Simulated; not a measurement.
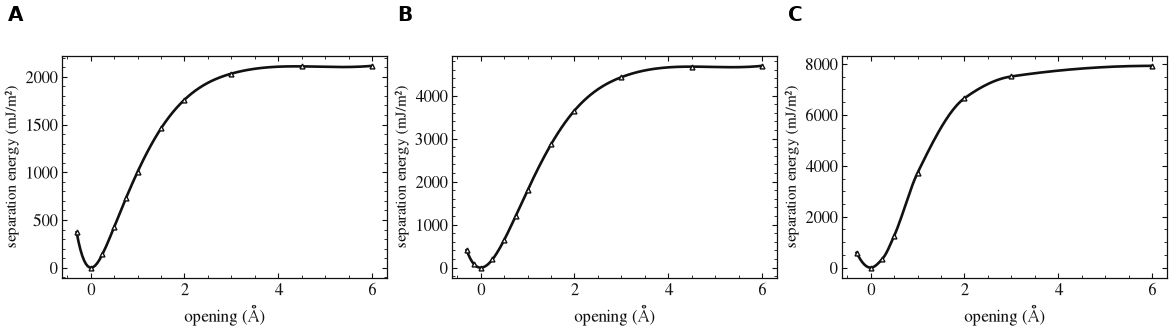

Each panel shows the separation energy against opening for one of these solids: Al, P6_3/mmc (No. 194), 16.2 Å³/atom; TaAs, I4_1md (No. 109), 17.0 Å³/atom; TiAl, P4/mmm (No. 123), 15.8 Å³/atom.

Method: rigid opening of a crystal across a plane by lengthening cell vector c along the normal, one cut a cell, unrelaxed, by plane-wave density functional theory with PAW datasets, free energies less that of the undisturbed cell; scalar-relativistic. Level: PBEsol, no spin polarisation.

Which panel belongs to which solid?

Answer. A is Al (separation energy from 0.0 mJ/m² to 2115.5 mJ/m²); B is TiAl (separation energy from 0.0 mJ/m² to 4693.5 mJ/m²); C is TaAs (separation energy from 0.0 mJ/m² to 7922.3 mJ/m²).

Timing: 31 of the runs behind this (PBEsol single point) took 7.3 to 64 s of wall time each (median 30 s), on 2 threads of AMD EPYC 9R45 (Zen 5) or Intel Xeon 6975P-C (Granite Rapids). Shared hosts; development build.
